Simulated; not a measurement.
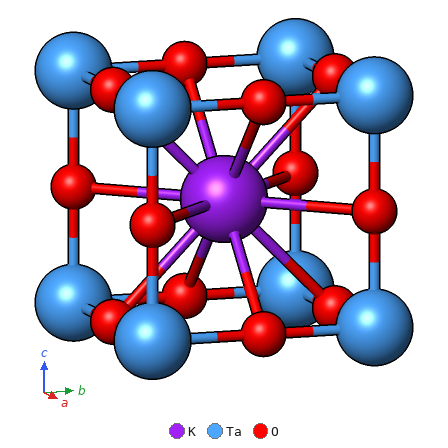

System: KTaO₃, space group Pm-3m (No. 221). The picture shows the cell.

Structure:
```
CELL_PARAMETERS angstrom
3.98561 0.00000 0.00000
0.00000 3.98561 0.00000
0.00000 0.00000 3.98561
ATOMIC_POSITIONS crystal
K 0.50000 0.50000 0.50000
Ta 0.00000 0.00000 0.00000
O 0.00000 0.50000 0.00000
O 0.00000 0.00000 0.50000
O 0.50000 0.00000 0.00000
```

Input of one of the runs behind the figure:
```
crystal:
  lattice:
    - [3.9856119718, 0.0, 0.0]
    - [0.0, 3.9856119718, 0.0]
    - [0.0, 0.0, 3.9856119718]
  atoms:
    - { symbol: K, position: [0.5, 0.5, 0.5] }
    - { symbol: Ta, position: [0.0, 0.0, 0.0] }
    - { symbol: O, position: [0.0, 0.5, 0.0] }
    - { symbol: O, position: [0.0, 0.0, 0.5] }
    - { symbol: O, position: [0.5, 0.0, 0.0] }
basis:
  ecutwfc: 420
kpoints:
  mp_grid: { grid: [8, 8, 8] }
hamiltonian:
  xc: pbesol
scf:
  occupations: { method: gaussian, width: 0.02 }
output:
  forces: true
  stress: true
  eigenvalues: true
```

Launched with:
```bash
dft run input.yaml --threads 1 --pin off --max-ram 2560MiB --backend cpu --events-out ev --progress --plain --runs-dir out
```

How it was computed, with an electronic-structure code: energy, stress and cell of a relaxed crystal along a series of strains, atoms and what the cell freedom names relaxed within the symmetry; plane waves with PAW datasets, Γ-centred k mesh; energies extrapolated to zero smearing. Level: PBEsol, no spin polarisation.

| setting | value |
| --- | --- |
| wave cutoff | 420 eV |
| k mesh | 8×8×8 |
| occupations | Gaussian |
| smearing width | 0.02 eV |
| strain kind | isotropic |
| cell freedom | cell held, all vectors scaled |

What does the calculation give for the energy change and band gap against strain? The strain takes the values −4.5, −3.0, −1.5, 0.0, 1.5, 3.0, 4.5 %.

The energy rises on both sides of the starting structure, which is therefore a minimum along this path. The energy change is 171 meV/atom at strain −4.5 % and 126 meV/atom at 4.5 %; the lowest computed point is at strain 0.0 % (0 meV/atom). The band gap stays open and runs from 2.402 eV at strain −4.5 % to 1.841 eV at 4.5 %.

```tsv
strain (%)	energy change (meV/atom)	band gap (eV)
-4.5	171	2.402
-3.0	72	2.318
-1.5	17	2.229
0.0	0	2.135
1.5	16	2.040
3.0	59	1.941
4.5	126	1.841
```

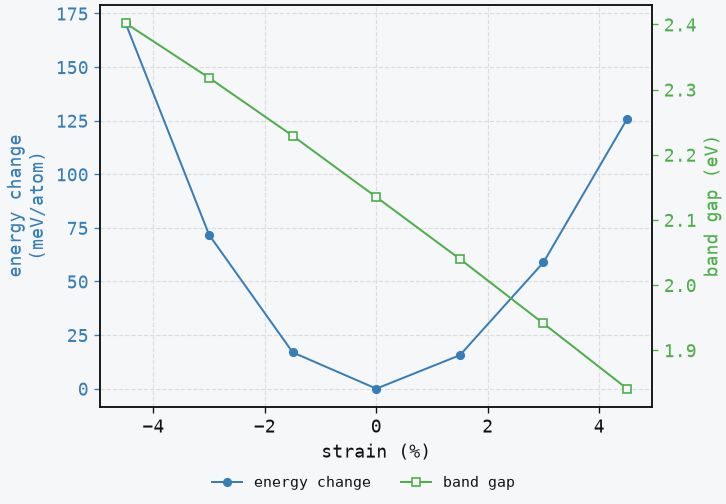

Cost: 7 timed runs behind this (PBEsol single point; inputs of 5 atoms) took 3.3 to 5.5 s of wall time each (median 4.1 s), on one thread of Arm Neoverse V1. The hosts were shared, so the times are rough. The program was a development build.
